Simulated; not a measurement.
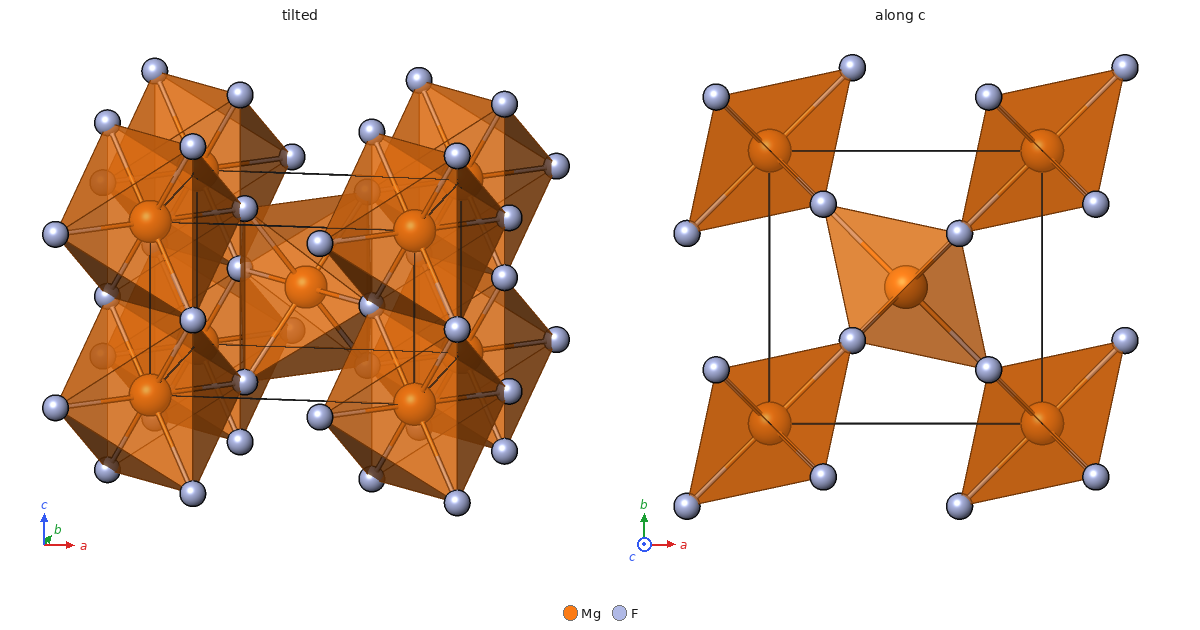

Polyhedral drawing of the structure, looking slightly off an axis and along the c axis. The parallelepiped is the unit cell. Some neighbours outside the box are added.

MgF$_{2}$, a = 4.696 Å, b = 4.700 Å, c = 3.093 Å, α = 90.00°, β = 90.00°, γ = 90.00°. Within 0.01 Å the space group is P4_2/mnm (No. 136), primitive tetragonal: rutile. Origin of the cell: a structure listed in the Materials Project. Earlier steps of the study may have refined or changed the cell and positions. It was run through an electronic-structure code as a DFT input.

This one geometry was computed with an electronic-structure code (DFT, plane waves, PAW) at three levels of theory: PBEsol, r2SCAN and PBE.

Question: Which level gives the highest pressure at this volume, and what does that say about its equilibrium volume?

Answer: Highest: PBE (0.0 GPa), which points to the largest equilibrium volume. Lowest, with the smallest volume: r2SCAN (-4.6 GPa). Levels within 0.5 GPa of each other can't be told apart.

Question: How does the band gap change with the level of theory?

Answer: PBEsol: a gap of 6.66 eV, direct; PBE: a gap of 6.83 eV, direct; r2SCAN: a gap of 7.74 eV, direct.

Question: Collect the results in a table.

Answer:
| level | cutoff (eV) | k-mesh of the run's cell | gap (eV) | pressure (GPa) |
| --- | --- | --- | --- | --- |
| PBEsol | 420 | 6×6×8 | 6.66 | -3.2 |
| r2SCAN | 500 | 6×6×8 | 7.74 | -4.6 |
| PBE | 420 | 6×6×8 | 6.83 | 0.0 |

Gaps are taken on the k-mesh, the band path or extra points of each run.

Wall time of the runs with 6 atoms in the input: PBEsol single point, 52 s; PBE single point, 53 s; r2SCAN single point, 82 s. They ran on one thread (processor not recorded). Each time covers all that its run computed. The program was a development build.
